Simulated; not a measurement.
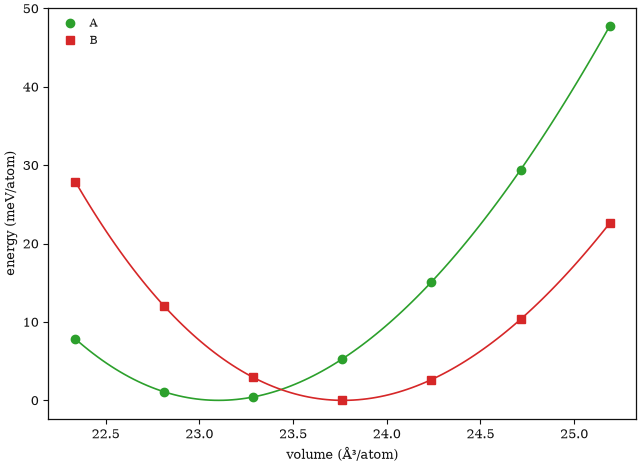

The figure compares two calculations of the energy against volume, each curve from its own zero. The first is for ZrS₂, space group P-3m1 (No. 164).

The cell holds 3 atoms.

Computed with an electronic-structure code: all-electron LAPW DFT, no spin polarisation; energies at scaled volumes of the given cell, shape and fractions fixed, counted from the fit's minimum, third-order Birch-Murnaghan fit. Level: r2SCAN.

k mesh 8×8×5; occupations Fermi–Dirac; smearing width 0.05 eV; potentials all electron LAPW, scalar relativistic; program settings basis error eV/atom 0.002.

In the second, the level changes from r2SCAN to PBEsol.

Which of A and B is the second calculation, and what did the change do?

A. The equilibrium volume falls from 23.77 to 23.10 Å³/atom (−2.8 %) and the bulk modulus hardly changes (93.8 and 94.0 GPa).

For both, limits of the calculation: shape and atomic fractions are frozen while scaling, which makes layered, chain and framework solids too stiff.

V0 and the bulk modulus come from third-order Birch–Murnaghan fits.

Wall time of the runs with 3 atoms in the input: PBEsol equation of state, 62 s on 2 threads of Arm Neoverse V1; r2SCAN equation of state, 2.1 min on 2 threads of AMD EPYC 7R43 (Zen 3). This isn't a like-for-like benchmark. The hosts were shared, so the times are rough. The program was a development build.
